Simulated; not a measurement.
System: MnO, space group P6_3mc (No. 186), 4 atoms in the cell, MnO type.

```cif
data_structure
_symmetry_space_group_name_H-M 'P6_3mc'
_symmetry_Int_Tables_number 186
_cell_length_a 3.3717
_cell_length_b 3.3717
_cell_length_c 5.3855
_cell_angle_alpha 90.000
_cell_angle_beta 90.000
_cell_angle_gamma 120.000
_cell_volume 53.02
loop_
_atom_site_label
_atom_site_type_symbol
_atom_site_symmetry_multiplicity
_atom_site_Wyckoff_symbol
_atom_site_fract_x
_atom_site_fract_y
_atom_site_fract_z
_atom_site_occupancy
Mn1 Mn 2 b 0.33333 0.66667 0.01096 1
O1 O 2 b 0.33333 0.66667 0.37547 1
```

Computed with an electronic-structure code: DFT r2SCAN+U, scalar-relativistic, plane waves, PAW, Ueff = 4 eV on Mn d, spin-polarised, 6×6×4 k mesh, Gaussian smearing of 0.05 eV.

How will the Mn d shell be filled?

Counting eigenvalues over 0.6 as filled, Mn has 5 filled d states (d⁵), 5 up and 0 down, high spin; the eigenvalues sum to 5.2. The small eigenvalues come from mixing with neighbours' orbitals.

Start of the run: from atoms, symmetry kept, no search. Such runs often end in metastable states, so this need not be the lowest one. The atoms aren't at rest in this cell (largest force 0.9 eV/Å), so the relaxed material can differ. The cell is at 8 GPa in this functional.

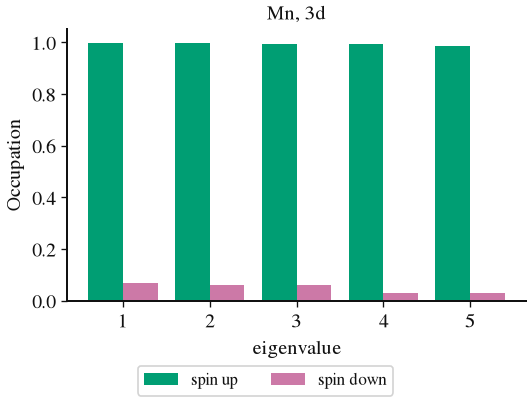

Eigenvalues of the local occupation matrix of the d shell (Löwdin-orthogonalised atomic projectors).

Timing: the run behind this (4 atoms in its input) took 8.4 s of wall time on 4 threads of Arm Neoverse V1, with a peak memory of 0.53 GiB. Command: `dft run input.yaml --threads 4 --pin off --max-ram 6144MiB --backend cpu --events-out ev --progress --plain --runs-dir out`. The host was shared, and the program was a development build.
